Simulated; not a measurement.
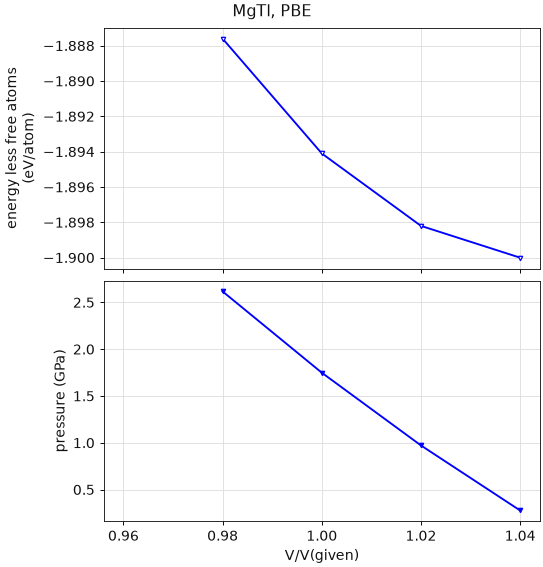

The plot gives the computed energy less free atoms and pressure against V/V(given) for MgTl, space group Pm-3m (No. 221).

Cell as given: a = 3.638 Å, b = 3.638 Å, c = 3.638 Å, α = 90.00°, β = 90.00°, γ = 90.00°; 2 atoms.

Calculation: periodic Kohn-Sham DFT of a crystal at fixed atoms, scaled to the stated factor times the given cell; pressure positive in compression, energy less spherical unpolarised free atoms. Level: PBE, no spin-orbit coupling.

```csv
setting,value
method,all-electron LAPW
relativity,scalar
k mesh,11×11×11
occupations,Fermi–Dirac
smearing width,0.08 eV
basis error target,1 (meV/atom)
nucleus,Gaussian
```

V(given) is 24.07 Å³/atom.

The point at V/V(given) 0.96 is left out of the plot. What does the calculation give there?

```json
{"V/V(given)": "0.96", "energy less free atoms (eV/atom)": "-1.8783", "pressure (GPa)": "3.587"}
```

Caveats: no spin-orbit coupling on heavy atoms; the volumes run don't bracket the minimum of the energy, so any equilibrium value is extrapolated.

Time and hardware: 5 timed runs behind this (inputs of 2 atoms) took 13 to 22 s of wall time each (median 18 s), on one thread (processor not recorded). Launch command: `dft run input.yaml --threads 1 --pin off --max-ram 2048MiB --backend cpu --events-out ev --progress --plain --runs-dir out`. The program was a development build.
